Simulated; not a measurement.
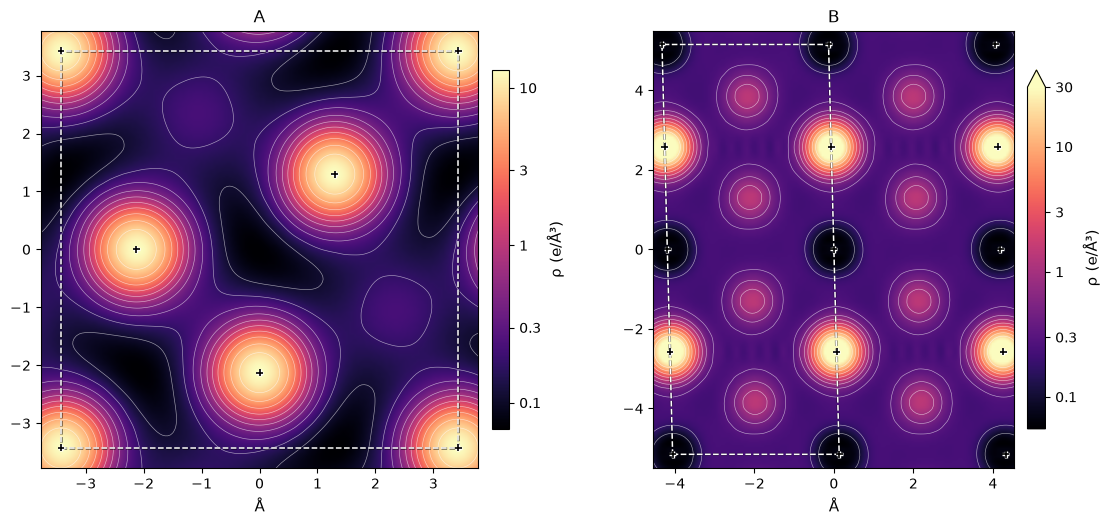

The valence charge density (pseudo) of 2 systems, each on a plane through atoms (crosses mark nuclei in the plane).

These are results of an electronic-structure code, DFT r2SCAN, scalar-relativistic, plane waves, PAW, not measurements.

System 1: AlCu3, the (110) plane of the conventional cell. Space group C2/m; a structure from a database of computed crystals, not necessarily the ambient phase; changed on purpose from its base cell (strain -0.0300 x Voigt [0, 0, 0, 1, 0, 0], atoms carried along); computed without spin polarisation.

```xyz
16
Lattice="0.0000 8.9290 -0.1339 -5.1551 0.0000 0.0000 0.0000 -0.0628 4.1887" Properties=species:S:1:pos:R:3 pbc="T T T"
Al   -2.5776    1.4725    1.0249
Al    0.0000    5.9370    0.9579
Al    0.0000    2.9292    3.0969
Al   -2.5776    7.3937    3.0299
Cu   -3.8756    0.6916    3.1305
Cu   -1.2981    5.1561    3.0635
Cu   -1.2795    0.6916    3.1305
Cu   -3.8571    5.1561    3.0635
Cu   -2.5776    2.9400    3.0967
Cu    0.0000    7.4045    3.0298
Cu   -3.8571    3.7101    0.9913
Cu   -1.2795    8.1746    0.9243
Cu   -1.2981    3.7101    0.9913
Cu   -3.8756    8.1746    0.9243
Cu    0.0000    1.4617    1.0250
Cu   -2.5776    5.9262    0.9581
```

System 2: In2Ag, the (001) plane of the conventional cell. Space group I4/mcm.

Which map belongs to which system?

Answer. Panel A is system 2, In2Ag: the plane holds In. In–In (3.01 Å): the density is about 0.23 e/Å³ at the midpoint. Panel B is system 1, AlCu3: the plane holds Al and Cu.

Run times: of two timed runs behind this (r2SCAN single point; inputs of 6 to 8 atoms), the shorter needed 4.3 min of wall time and the longer 5 min, on 1 to 2 threads of Arm Neoverse V1. Launch command of the longer: `dft run input.yaml --threads 2 --pin off --max-ram 5120MiB --backend cpu --events-out ev --progress --plain --runs-dir out`. The hosts were shared, and the program was a development build.
